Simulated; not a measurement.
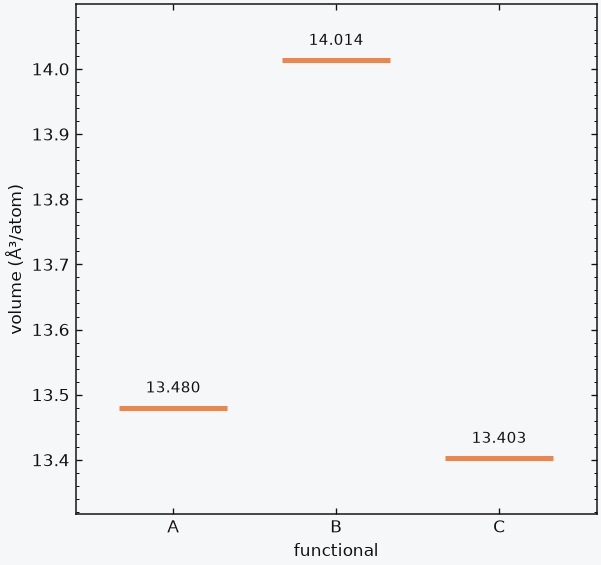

The figure shows the volume by functional for CuPt, space group R-3m (No. 166). The labels are replaced by letters. In alphabetical order the cases are: PBE; PBE+D3(BJ); PBEsol.

The given structure:
```
CELL_PARAMETERS angstrom
1.36230 0.78652 4.24445
-1.36230 0.78652 4.24445
0.00000 -1.57305 4.24445
ATOMIC_POSITIONS crystal
Cu 0.00000 0.00000 0.00000
Pt 0.50000 0.50000 0.50000
```

How it was computed, with an electronic-structure code: volume and cell lengths of one structure relaxed by several density functionals; plane waves with PAW datasets, Γ-centred k mesh. All runs: no spin polarisation.

occupations Gaussian; smearing width 0.1 eV.

The space group named is that of the starting cell.

Q: Which letter stands for which functional?

A: A: PBE+D3(BJ) (13.5 Å³/atom); B: PBE (14.0 Å³/atom); C: PBEsol (13.4 Å³/atom).

Time and hardware: 3 of the runs behind this (inputs of 2 atoms) took 1.7 to 2.2 min of wall time each, on one thread of Arm Neoverse V2. The hosts were shared, so the times are rough. The program was a development build.
